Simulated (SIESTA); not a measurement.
# SiO2: 7 runs along one coordinate

System: SiO2 (9 atoms in the cell).
Method: Kohn-Sham DFT of a periodic cell, PBEsol, PseudoDojo 0.4 standard, converted to PSML, no spin polarisation (SIESTA 5.4.2).

The 7 runs differ only in the geometry, by an even scaling of the cell at fixed fractional positions. The structure derives from a Materials Project entry.

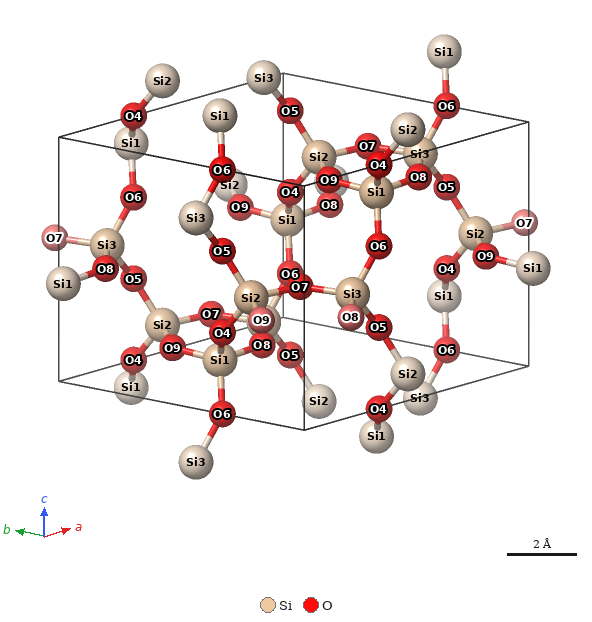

Figure 1. The structure of run 4 (ball-and-stick view of the cell 3 times as large as that of the calculation, set on its symmetry axes, seen at an oblique angle; neighbours outside the cell are drawn fainter; atoms are numbered from 1 in the order of the input). An atom can appear more than once, as a periodic image.

## Input of run 4
```
SystemName                      SiO2
SystemLabel                     SiO2
NumberOfSpecies                 2
NumberOfAtoms                   9
%block ChemicalSpeciesLabel
  1  14 Si
  2   8 O
%endblock ChemicalSpeciesLabel

LatticeConstant                 1.0 Ang
%block LatticeVectors
     3.9755720963     2.2952976200     2.6165425814
    -3.9755720963     2.2952976200     2.6165425814
     0.0000000000    -4.5905952400     2.6165425814
%endblock LatticeVectors
AtomicCoordinatesFormat         Fractional
%block AtomicCoordinatesAndAtomicSpecies
     0.2843290800     0.5000000000     0.7156709200  1  Si
     0.5000000000     0.7156709200     0.2843290800  1  Si
     0.7156709200     0.2843290800     0.5000000000  1  Si
     0.3335183350     0.6664816650     0.0000000000  2  O
     0.6664816650     0.0000000000     0.3335183350  2  O
     0.0000000000     0.3335183350     0.6664816650  2  O
     0.6905117700     0.5000000000     0.3094882300  2  O
     0.5000000000     0.3094882300     0.6905117700  2  O
     0.3094882300     0.6905117700     0.5000000000  2  O
%endblock AtomicCoordinatesAndAtomicSpecies

%block kgrid.MonkhorstPack
    4   0   0  0.0
    0   4   0  0.0
    0   0   4  0.0
%endblock kgrid.MonkhorstPack
XC.Functional                   GGA
XC.Authors                      PBEsol
PAO.BasisSize                   DZP
PAO.EnergyShift                 0.003 Ry
Mesh.Cutoff                     800 Ry
OccupationFunction              FD
ElectronicTemperature           0.05 eV
MaxSCFIterations                120
SCF.MustConverge                false
SCF.Mixer.Method                Pulay
SCF.Mixer.Weight                0.25
SCF.Mixer.History               8
SCF.DM.Tolerance                5.0e-05
SCF.H.Tolerance                 1.0e-03 eV
WriteForces                     true
Charge.Mulliken                 end
```

Command:
```bash
siesta < SiO2.fdf > SiO2.out 2>&1
```

Lattice vectors (Å) and fractional positions of run 4:
```
   3.975572    2.295298    2.616543
  -3.975572    2.295298    2.616543
   0.000000   -4.590595    2.616543
Si  0.284329  0.500000  0.715671
Si  0.500000  0.715671  0.284329
Si  0.715671  0.284329  0.500000
O   0.333518  0.666482  0.000000
O   0.666482  0.000000  0.333518
O  -0.000000  0.333518  0.666482
O   0.690512  0.500000  0.309488
O   0.500000  0.309488  0.690512
O   0.309488  0.690512  0.500000
```

Run 5 differs from it as follows:
```diff
-     3.9755720963     2.2952976200     2.6165425814
-    -3.9755720963     2.2952976200     2.6165425814
-     0.0000000000    -4.5905952400     2.6165425814
+     4.0019011556     2.3104987095     2.6338711830
+    -4.0019011556     2.3104987095     2.6338711830
+     0.0000000000    -4.6209974190     2.6338711830
```

## Results, with one run withheld

```tsv
run	volume per atom (Å³)	free energy per atom, from the lowest run given (meV)	pressure (GPa)	gap on the mesh (eV)
1	14.962	58.94	14.74	6.91
2	15.281	33.64	10.80	6.78
3	15.599	15.79	7.25	6.63
4	15.918	4.62	4.04	6.47
5	16.236	?	?	?
6	16.554	0.00	−1.53	6.10
7	16.873	5.47	−3.93	5.91
```

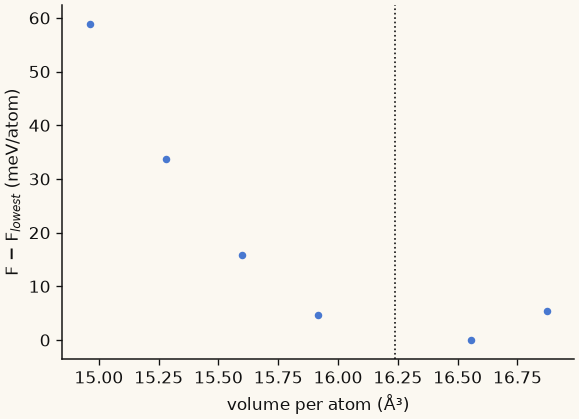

Figure 2. Free energy per atom of the runs given; the dotted line marks run 5.

Fit the runs given and predict run 5.

A cubic polynomial in V^(−2/3) (the Birch–Murnaghan form), fitted to the 6 runs given, misses them by at most 0.01 meV per atom. With x = V^(−2/3) − 0.15854 Å⁻², it reads F = 6.7251 + 4467.5 x + 6.5401e+05 x² − 1.0729e+05 x³ (meV per atom). At run 5 it gives −0.45 meV per atom, and the run itself gives −0.45. The slope of the fit gives a pressure −dF/dV of 1.12 GPa there, and the run prints 1.12 GPa. The fit has its minimum at 16.367 Å³ per atom, where V d²F/dV² gives 137 GPa. Cell shape and fractional positions are held, so this is the stiffness under even scaling; the relaxed bulk modulus wasn't computed. The gap on the mesh goes, without turning, from 6.91 eV in run 1 to 5.91 eV in run 7; run 5 has 6.29 eV. These are gaps of this functional on this mesh, which can miss the band edges; they aren't the measured gap.

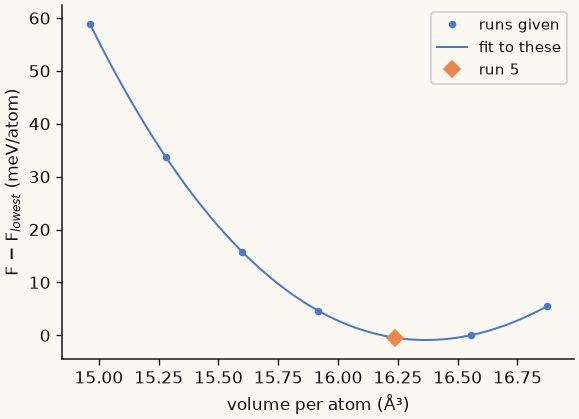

Figure 3. The fit and the withheld run.

## Some lines of the output (run 5)
```
[...]
outcell: Cell volume (Ang**3)        :    146.1228
stepf: Fermi-Dirac step function
siesta: Etot    =     -3035.496046
siesta: FreeEng =     -3035.496046
        iscf     Eharris(eV)        E_KS(eV)     FreeEng(eV)     dDmax    Ef(eV) dHmax(eV)
siesta: E_KS(eV) =            -3045.1905
siesta: E_KS - E_eggbox =     -3045.1905
siesta: Etot    =     -3045.190540
siesta: FreeEng =     -3045.190540
siesta:         Fermi =      -5.389435
siesta: Cell volume =        146.122761 Ang**3
    Orbital volume contribution        =           5.080485 eV
```

Notes: Points of doubt noted for this run: mulliken charges of long orbitals. With a small basis of atomic orbitals these values can differ much from converged plane-wave results.

Run times: 7 timed runs behind this (PBEsol single point; inputs of 9 atoms) needed 80 to 89 s of wall time each (median 83 s), on one thread of Arm Neoverse V2. Launch command of the longest: `siesta SiO2.fdf > SiO2.out 2>&1`. The hosts were shared, so the times are rough.
